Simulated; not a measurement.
A structure file:

```xyz
4
Lattice="4.3517 0.0000 0.0000 0.0000 4.3517 0.0000 0.0000 0.0000 6.1542" Properties=species:S:1:pos:R:3 pbc="T T T"
Hg    0.0000    0.0000    0.0000
Te    0.0000    0.0000    3.2271
Hg    2.1759    2.1759    3.0771
Te    2.1759    2.1759    0.1500
```

Question: Give a crystallographic description of this input.

Answer: Its composition is HgTe. The atoms follow space group I4mm (No. 107); the Bravais lattice is body-centred tetragonal. The cell holds 4 atoms (2 Hg, 2 Te), Z = 2. The polyhedra are HgTe6 octahedra; they share corners and edges. Hg is linked to six Te in a distorted octahedral arrangement at 2.93 to 3.23 Å. Each Te atom is coordinated by six Hg in a distorted octahedral arrangement at 2.93 to 3.23 Å. The bonds build a three-dimensional framework.

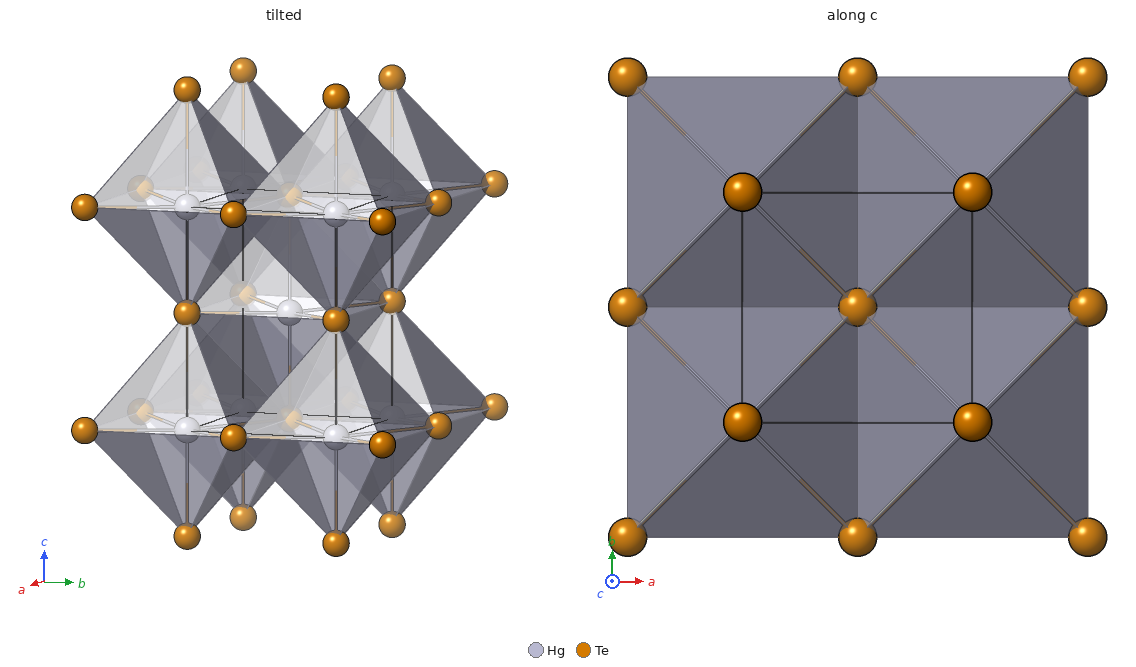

This polyhedral model is shown slightly off an axis and along the c axis. Atoms at the boundary of the conventional unit cell (the box) are drawn once for each face, edge or corner they touch. Some atoms of the next cells are drawn as well.

Starting structure: a structure listed in the Materials Project. The cell was then strained or its atoms displaced on purpose. The program was used for an electronic-structure calculation on it.

Timing: the PBEsol single point behind this (2 atoms in its input) needed 17 s of wall time on one thread (processor not recorded). The command was `dft run input.yaml --threads 1 --pin off --max-ram 1331MiB --backend cpu --events-out ev --progress --plain --runs-dir out`. The program was a development build.
